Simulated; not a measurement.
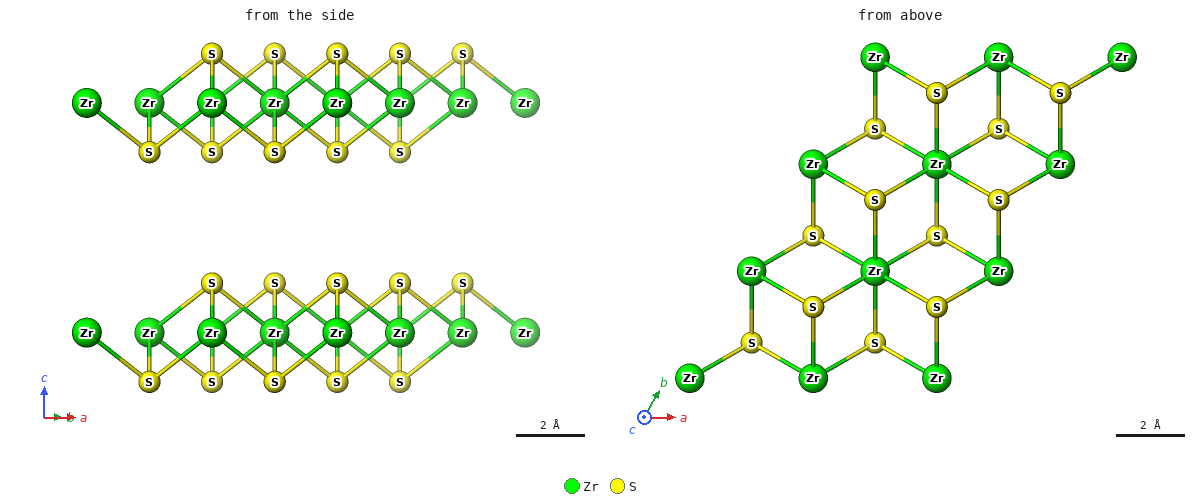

A ball-and-stick picture of a periodic slab, seen from the side and from above. The surface normal points up in side views; the vacuum is left out. 2×3 cells are drawn in the plane, with atoms at the edges repeated.

The cell holds 2 Zr, 4 S.

Q: Name the terminations.

A: The top face ends in S, the bottom face in S. The two faces are alike.

Q: Estimate the thickness.

A: About 10 Å from the lowest to the highest atom.

Q: Name the atomic layers in order from the top face down.

A: Six planes: S / Zr / S / S / Zr / S.

It goes back to a structure as deposited in the Crystallography Open Database. The crystal was then opened or pressed together across a cut. An electronic-structure calculation with the program was run on it.

The PBE single point behind this (6 atoms in its input) needed 3.9 s (wall time) on 2 threads of Intel Xeon Platinum 8124M (Skylake/Cascade Lake), with a peak memory of 0.56 GiB. The host was shared, so the time is rough. The program was a development build.
